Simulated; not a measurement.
The structure in question:

```
CELL_PARAMETERS angstrom
9.86020 0.00000 0.00000
-4.93010 8.53918 0.00000
0.00000 0.00000 20.60161
ATOMIC_POSITIONS crystal
C 0.41667 0.33333 0.37124
C 0.41669 0.58334 0.37102
C 0.41658 0.83325 0.37081
C 0.41665 0.08328 0.37109
C 0.66668 0.33331 0.37114
C 0.66669 0.58334 0.37095
C 0.66664 0.83324 0.37040
C 0.66662 0.08336 0.37064
C 0.91669 0.33336 0.37097
C 0.91666 0.58331 0.37117
C 0.91672 0.83325 0.37065
C 0.91676 0.08335 0.37056
C 0.16665 0.33330 0.37113
C 0.16668 0.58331 0.37123
C 0.16666 0.83329 0.37115
C 0.16664 0.08327 0.37103
C 0.33331 0.16661 0.37120
C 0.33333 0.41668 0.37121
C 0.33335 0.66669 0.37103
C 0.33333 0.91661 0.37105
C 0.58333 0.16665 0.37096
C 0.58336 0.41667 0.37119
C 0.58333 0.66662 0.37075
C 0.58327 0.91663 0.37053
C 0.83337 0.16674 0.37068
C 0.83335 0.41663 0.37114
C 0.83337 0.66669 0.37091
C 0.83338 0.91663 0.37040
C 0.08334 0.16665 0.37090
C 0.08330 0.41663 0.37115
C 0.08334 0.66665 0.37122
C 0.08330 0.91661 0.37096
Ru 0.74208 0.97190 0.54709
O 0.82675 0.15940 0.51930
O 0.74236 0.97208 0.62960
O 0.84477 0.88723 0.51921
O 0.55457 0.86943 0.51934
```

**Before looking at a picture, describe the arrangement of atoms.**

Its composition is RuC$_{32}$O$_{4}$. The cell comprises 1 formula unit: 1 Ru, 32 C, 4 O. The polyhedra are RuO4 tetrahedra; they share no atoms with one another. About every C there are three C in a trigonal planar arrangement at 1.42 Å. Ru is linked to four O in a tetrahedral arrangement at 1.70 Å. Around each O lies one Ru at 1.70 Å.

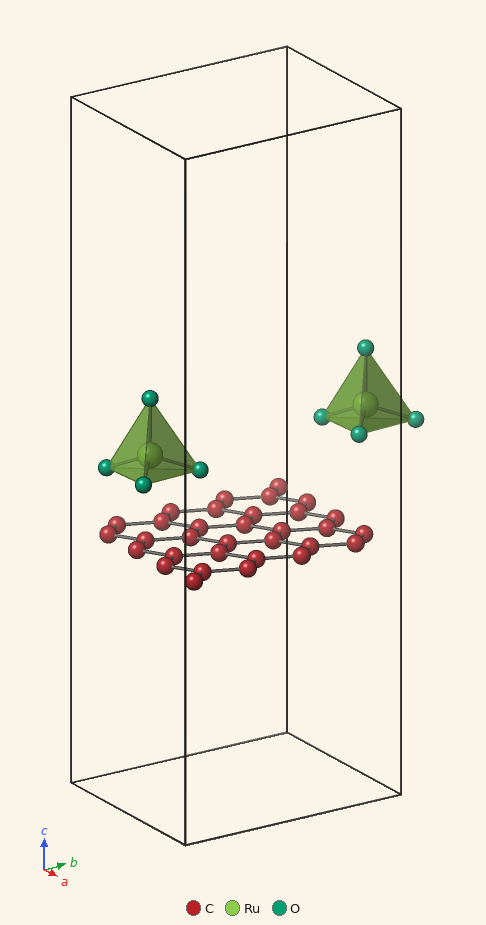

The crystal in a polyhedral representation, seen slightly off an axis. The frame is the simulation cell; atoms at its boundary are shown with their periodic copies. A few atoms beyond the faces are included. Colours: ruthenium green, carbon red, oxygen teal.

Provenance: a structure as deposited in the Crystallography Open Database, from which, or from its relaxed cell, a slab was cut and an adsorbate added. Earlier steps of the study, as a rule a relaxation of our own, may have changed the cell and positions, so they can lie some per cent off the listed ones. It was run through an electronic-structure code as a DFT input.

Run time: the PBE+D3(BJ) single point behind this (37 atoms in its input) took 13 s of wall time on 4 threads of Intel Xeon 6975P-C (Granite Rapids), with a peak memory of 4.3 GiB. The command was `dft run input.yaml --threads 4 --pin off --max-ram 10240MiB --backend cpu --events-out ev --progress --plain --runs-dir out`. The host was shared, so the time is rough. The program was a development build.
